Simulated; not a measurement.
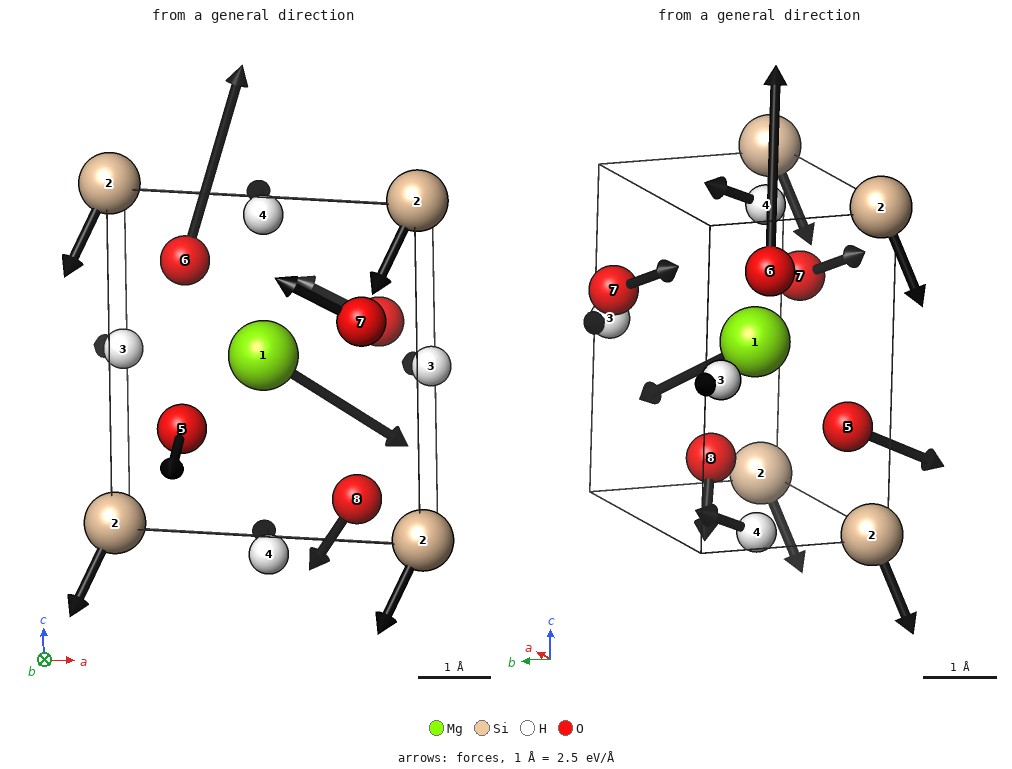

This spheres-only model is shown from two general directions. The box is the simulation cell; atoms on or close to its faces, edges and corners are drawn wherever they repeat. The arrows are the computed forces on the atoms.

System: MgSiH2O4. Level of theory: DFT PBE, scalar-relativistic, plane waves, PAW. Settings were 420 eV cutoff, 6×8×6 k-mesh, Gaussian smearing of 0.02 eV, no spin polarisation.

### Is the structure at rest?

No. The atoms still feel forces of up to about 6.4 eV/Å, far above a usual threshold of 0.01 to 0.03 eV/Å.

### Name the atom under the greatest force.

O6, about 6.4 eV/Å.

### State the average force for each kind of atom.

Mean magnitudes: about Mg 5 eV/Å, Si 2.7 eV/Å, H 1.7 eV/Å, O 3.7 eV/Å.

The model was built from a structure listed in the Materials Project. The cell was then strained or its atoms displaced on purpose. It was run through an electronic-structure code as a DFT input.

Time and hardware: the PBE single point behind this (8 atoms in its input) took 27 s (wall time) on one thread of Intel Xeon Platinum 8259CL (Skylake/Cascade Lake), with a peak memory of 0.61 GiB. The host was shared, and the program was a development build.
